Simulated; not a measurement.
System: NiO₂, space group P6_3/mmc (No. 194).

Starting cell:
```
CELL_PARAMETERS angstrom
2.78334 0.00000 0.00000
-1.39167 2.41044 0.00000
0.00000 0.00000 10.84305
ATOMIC_POSITIONS crystal
Ni 0.00000 0.00000 0.00000
Ni 0.00000 0.00000 0.50000
O 0.66667 0.33333 0.08609
O 0.66667 0.33333 0.41391
O 0.33333 0.66667 0.91391
O 0.33333 0.66667 0.58609
```

Computed with an electronic-structure code: one atom of a crystal moved along a line, all else fixed, by plane-wave density functional theory with PAW datasets, free energies less that of the undisturbed cell, pressure positive in compression; scalar-relativistic. Level: PBEsol, no spin polarisation.

```tsv
setting	value
wave cutoff	420 eV
k mesh	12×12×4
occupations	Gaussian
smearing width	0.05 eV
k shift	(0, 0, 0) (mesh steps)
start	relaxed
moved atom	3
direction	(0, 0, 1) (Cartesian unit vector)
```

What does the calculation give for the energy change, force along the direction (sum over moved atoms), pressure and gap on the k mesh against displacement? The displacement takes the values −0.60, −0.30, 0.00, 0.15, 0.45, 0.60 Å.

The energy rises on both sides of the starting structure, which is therefore the lowest of these points. The energy change is 3.26 eV/cell at displacement −0.60 Å and 2.03 eV/cell at 0.60 Å; the lowest computed point is at displacement 0.00 Å (0.00 eV/cell). The force along the direction (sum over moved atoms) falls from 9.3 eV/Å at displacement −0.60 Å to −4.9 eV/Å at 0.60 Å, and changes sign near 0.00 Å. The pressure falls from 28.2 GPa at displacement −0.60 Å to −9.3 GPa at 0.60 Å, and changes sign near 0.00 Å.

```csv
displacement (Å),energy change (eV/cell),force along the direction (sum over moved atoms) (eV/Å),pressure (GPa),gap on the k mesh (eV)
-0.60,3.26,9.3,28.2,0.085
-0.30,0.88,5.9,12.2,0.603
0.00,0.00,0.0,0.0,1.158
0.15,0.18,-2.3,-4.0,1.015
0.45,1.30,-4.7,-8.5,0.591
0.60,2.03,-4.9,-9.3,0.309
```

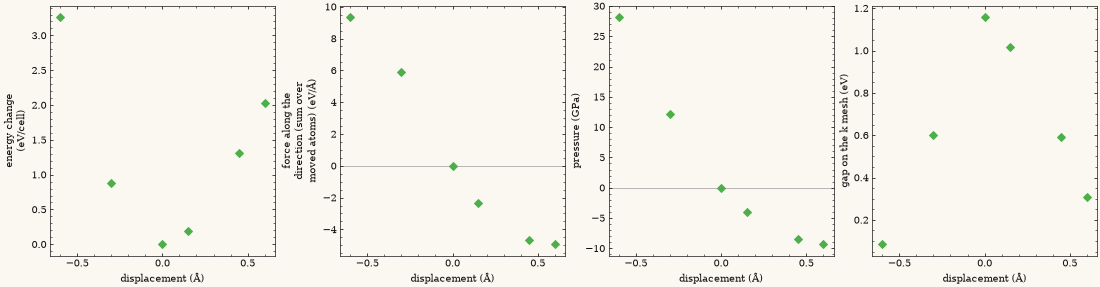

Note: run without spin, though Ni often carries a moment.

Time and hardware: 6 of the runs behind this (PBEsol single point; inputs of 6 atoms) needed 29 to 67 s of wall time each (median 52 s), on one thread of Intel Xeon at 2.5 GHz (Skylake/Cascade Lake). Launch command: `dft run input.yaml --threads 1 --pin off --max-ram 2560MiB --backend cpu --events-out ev --progress --plain --runs-dir out`. The hosts were shared with other jobs. The program was a development build.
